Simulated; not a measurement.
System: BaZrO₃, space group Pm-3m (No. 221).

The given structure:
```
CELL_PARAMETERS angstrom
4.18150 0.00000 0.00000
0.00000 4.18150 0.00000
0.00000 0.00000 4.18150
ATOMIC_POSITIONS crystal
Ba 0.50000 0.50000 0.50000
Zr 0.00000 0.00000 0.00000
O 0.50000 0.00000 0.00000
O 0.00000 0.50000 0.00000
O 0.00000 0.00000 0.50000
```

Computed with an electronic-structure code: all atoms of one element of a crystal moved along a line, all else fixed, by plane-wave density functional theory with PAW datasets, free energies less that of the undisturbed cell, pressure positive in compression; scalar-relativistic. Level: r2SCAN, no spin polarisation.

```csv
setting,value
wave cutoff,500 eV
k mesh,6×6×6
occupations,Gaussian
smearing width,0.05 eV
k shift,"(0, 0, 0) (mesh steps)"
start,as given
moved element,Ba
direction,"(0, -0.7071, -0.7071) (Cartesian unit vector)"
```

The points at displacement −0.225, −0.075, 0.15 and 0.3 follow from computed ones by symmetry.

What does the calculation give for the energy change, force along the direction (sum over moved atoms) and pressure against displacement? The displacement takes the values −0.3000, −0.2250, −0.1500, −0.0750, 0.0000, 0.0375, 0.0750, 0.1125, 0.1500, 0.1875, 0.2250, 0.2625, 0.3000 Å.

The energy rises on both sides of the starting structure, which is therefore the lowest of these points. The energy change is 0.1980 eV/cell at displacement −0.3000 Å and 0.1980 eV/cell at 0.3000 Å; the lowest computed point is at displacement 0.0000 Å (0.0000 eV/cell), in a single well. The force along the direction (sum over moved atoms) falls from 1.43 eV/Å at displacement −0.3000 Å to −1.43 eV/Å at 0.3000 Å, and changes sign near 0.000 Å. The pressure goes from 4.640 GPa at displacement −0.3000 Å to 4.640 GPa at 0.3000 Å, not monotonically, with a low of 2.853 GPa at 0.0000 Å.

```
displacement (Å)  energy change (eV/cell)  force along the direction (sum over moved atoms) (eV/Å)  pressure (GPa)
         -0.3000                   0.1980                                                     1.43           4.640
         -0.2250                   0.1073                                                     1.00           3.846
         -0.1500                   0.0464                                                     0.63           3.290
         -0.0750                   0.0114                                                     0.31           2.962
          0.0000                   0.0000                                                     0.00           2.853
          0.0375                   0.0028                                                    -0.15           2.880
          0.0750                   0.0114                                                    -0.31           2.962
          0.1125                   0.0258                                                    -0.47           3.098
          0.1500                   0.0464                                                    -0.63           3.290
          0.1875                   0.0734                                                    -0.81           3.539
          0.2250                   0.1073                                                    -1.00           3.846
          0.2625                   0.1486                                                    -1.21           4.212
          0.3000                   0.1980                                                    -1.43           4.640
```

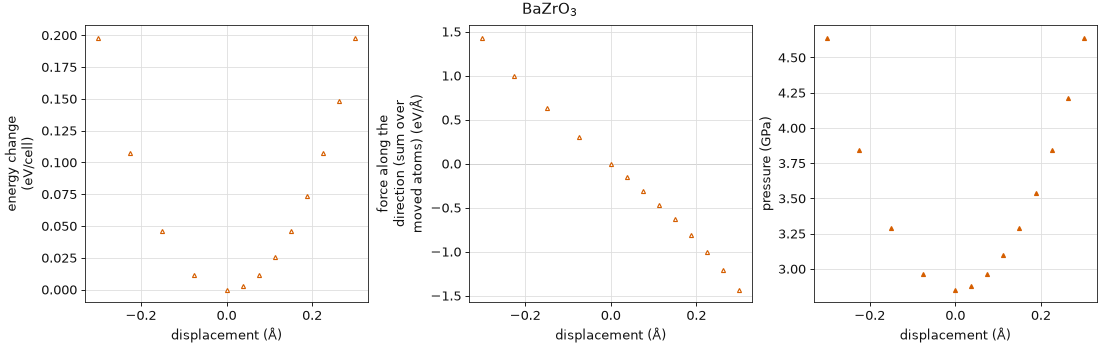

Keep in mind: reference crystal is not relaxed.

Run times: 9 of the runs behind this (r2SCAN single point; inputs of 5 atoms) took 6.9 to 29 s of wall time each (median 21 s), on one thread of Arm Neoverse V2 or virtual AMD Turin (Zen 5). Launch command: `dft run input.yaml --threads 1 --pin off --max-ram 2560MiB --backend cpu --events-out ev --progress --plain --runs-dir out`. The hosts were shared with other jobs. The program was a development build.
